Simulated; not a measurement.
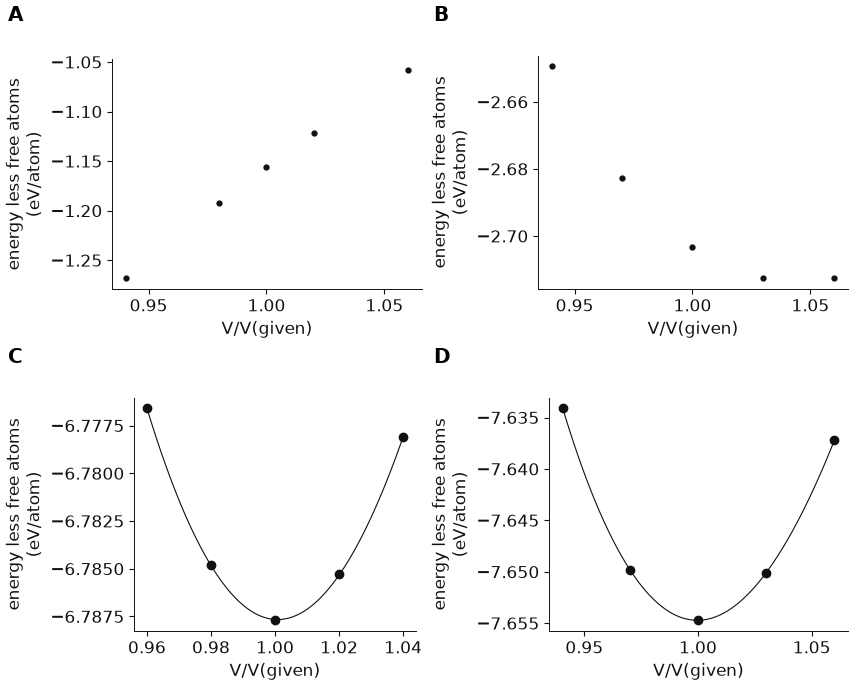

Each panel shows the energy less free atoms against V/V(given) for one of these solids: Ag, Fm-3m (No. 225), 17.1 Å³/atom; Nb, Fd-3m (No. 227), 25.8 Å³/atom; P, P4/mmm (No. 123), 79.9 Å³/atom; SiC, Fm-3m (No. 225), 8.4 Å³/atom.

Method: periodic Kohn-Sham DFT of a crystal at fixed atoms, scaled to the stated factor times the given cell; pressure positive in compression, energy less spherical unpolarised free atoms. Level: PBE.

Match the panels to the solids.

Answer. A is P (energy less free atoms from −1.2684 eV/atom to −1.0580 eV/atom); B is Ag (energy less free atoms from −2.7126 eV/atom to −2.6494 eV/atom); C is SiC (energy less free atoms from −6.7877 eV/atom to −6.7766 eV/atom, V0 8.368 Å³/atom, B0 247 GPa); D is Nb (energy less free atoms from −7.6547 eV/atom to −7.6341 eV/atom, V0 25.83 Å³/atom, B0 65.9 GPa).

For P, limits of the calculation: the volumes run don't bracket the minimum of the energy, so any equilibrium value is extrapolated; the atomic fractions, and in a volume scan the shape, are frozen while scaling, which makes layered, chain and framework solids too stiff.

Run times: 20 timed runs behind this took 3.7 to 28 s of wall time each (median 7.4 s), on one thread (processor not recorded). The program was a development build.
